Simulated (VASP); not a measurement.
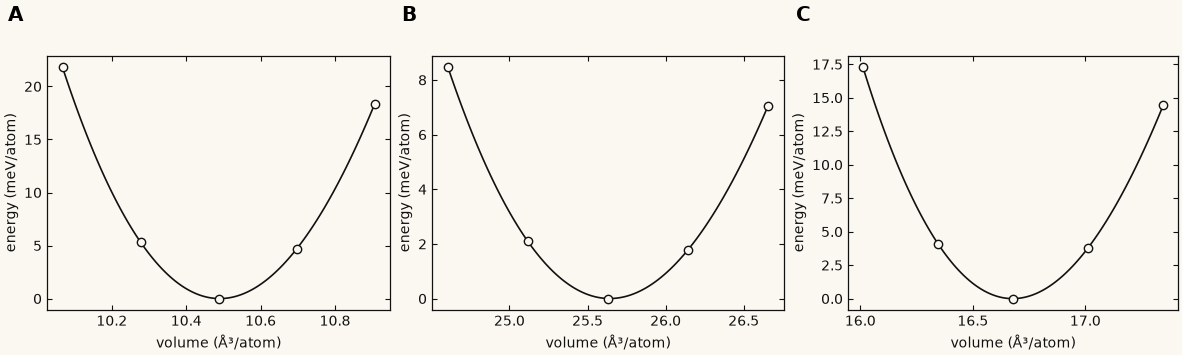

Each panel shows the energy against volume for one of these solids: Au, Cmcm (No. 63); SnSe, Fm-3m (No. 225); TaN, P-6m2 (No. 187).

Calculation (VASP 6.6.1): plane-wave DFT, no spin polarisation; energies at scaled volumes of the given cell, shape and fractions fixed, counted from the fit's minimum, third-order Birch-Murnaghan fit. Level: LDA.

Match the panels to the solids.

Answer. A is TaN (energy from 0.00 meV/atom to 21.82 meV/atom, V0 10.49 Å³/atom, B0 381 GPa); B is SnSe (energy from 0.00 meV/atom to 8.47 meV/atom, V0 25.64 Å³/atom, B0 60.3 GPa); C is Au (energy from 0.00 meV/atom to 17.27 meV/atom, V0 16.68 Å³/atom, B0 189 GPa).

For Au, limits of the calculation: spin-orbit coupling left out, heavy elements; the atomic fractions, and in a volume scan the shape, are frozen while scaling, which makes layered, chain and framework solids too stiff.

For TaN, limits of the calculation: the atomic fractions, and in a volume scan the shape, are frozen while scaling, which makes layered, chain and framework solids too stiff.

Timing: 17 timed runs behind this (LDA equation of state; inputs of 2 atoms) took 5.9 s to 1.7 min of wall time each (median 15 s), on one MPI rank of Intel Xeon Platinum 8488C (Sapphire Rapids). Launch command: `mpirun -np 1 vasp_std > vasp.out`. The hosts were shared, so the times are rough.
